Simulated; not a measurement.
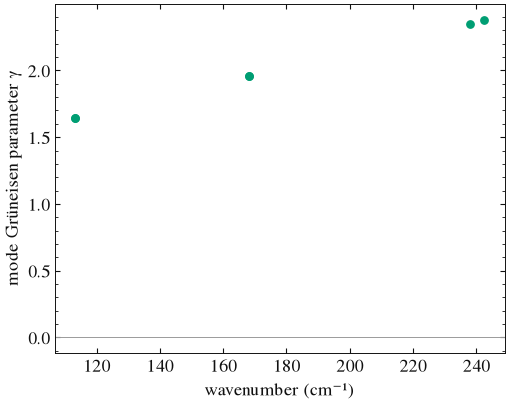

The picture above shows the mode Grüneisen parameters against frequency for Cu, space group Fm-3m (No. 225).

Starting cell:
```yaml
crystal:
  lattice:
    - [0.00000, 1.81517, 1.81517]
    - [1.81517, 0.00000, 1.81517]
    - [1.81517, 1.81517, 0.00000]
  atoms:
    - { symbol: Cu, position: [0.00000, 0.00000, 0.00000] }
```

Computed with an electronic-structure code: mode Grüneisen parameters, minus d ln(frequency) over d ln(volume), from cells at 0.98 and 1.02 times the rest volume with shape and atoms relaxed, modes matched by rank; plane waves with PAW datasets, Γ-centred k mesh. Level: PBE, no spin polarisation.

wave cutoff 420 eV; k mesh 20×20×20; occupations Fermi–Dirac; smearing width 0.15 eV; phonon method linear response; q mesh 2×2×2.

Q: What range do the mode Grüneisen parameters cover, and does any mode soften under pressure?

A: They run from 1.64 to 2.38; none is negative, so every mode shown stiffens under compression.

Keep in mind: metal sensitive to the k mesh.

Wall times: PBE single point (2 runs), 1.9 to 2 s each; PBE cell relaxation, 10 s; PBE phonon run (3 runs), 60 to 64 s each. They ran on one thread of AMD EPYC 7R13 (Zen 3). This isn't a like-for-like benchmark. The hosts were shared, and the program was a development build.
